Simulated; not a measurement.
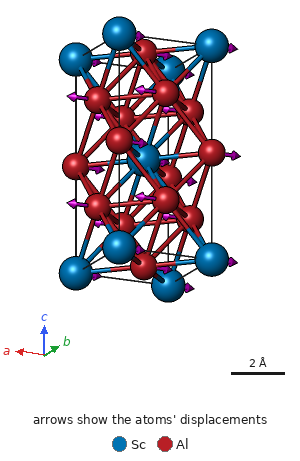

Phonons of a crystal of ScAl₃ relaxed at 8 GPa, space group I4/mmm (No. 139), at the zone centre. The optical levels lie at 169, 240 (×2), 270, 303 (×2), 340, 354 (×2) cm⁻¹. One mode is drawn. Displacements are drawn as purple arrows; their common scale and sign are arbitrary. Style: ball-and-stick. Shown: the conventional cell (2 times the calculation's cell), from a free direction. Lengths and directions refer to the drawn axes.

Computed with DFT PBE, scalar-relativistic, plane waves, PAW. (plane-wave cutoff 420 eV; k-point mesh 16 × 16 × 16; occupations fermi dirac; smearing width 0.15 eV; target pressure 8 GPa; no spin polarisation)

The frequencies depend somewhat on the k-mesh and the smearing.

Which of these frequencies is the drawn mode's?

The level at 240 cm⁻¹. This is the E_u mode (doubly degenerate; one member of the set is drawn), optical level 2 of 6, counted from below, infrared-active by symmetry. The Al (4d) sublattice moves against the Al (2b) and Sc sublattices, along a; the kinetic energy is shared as Al 79 %, Sc 21 %. In this calculation the crystal has no gap, so free carriers would screen its infrared response.

Time and hardware: the PBE phonon run behind this took 6.7 min (wall time) on one thread of Intel Xeon Platinum 8259CL (Skylake/Cascade Lake), with a peak memory of 2.2 GiB. Command: `dft run input.yaml --threads 1 --pin off --max-ram 3072MiB --backend cpu --events-out ev --progress --plain --runs-dir out`. The host was shared with other jobs. The program was a development build.
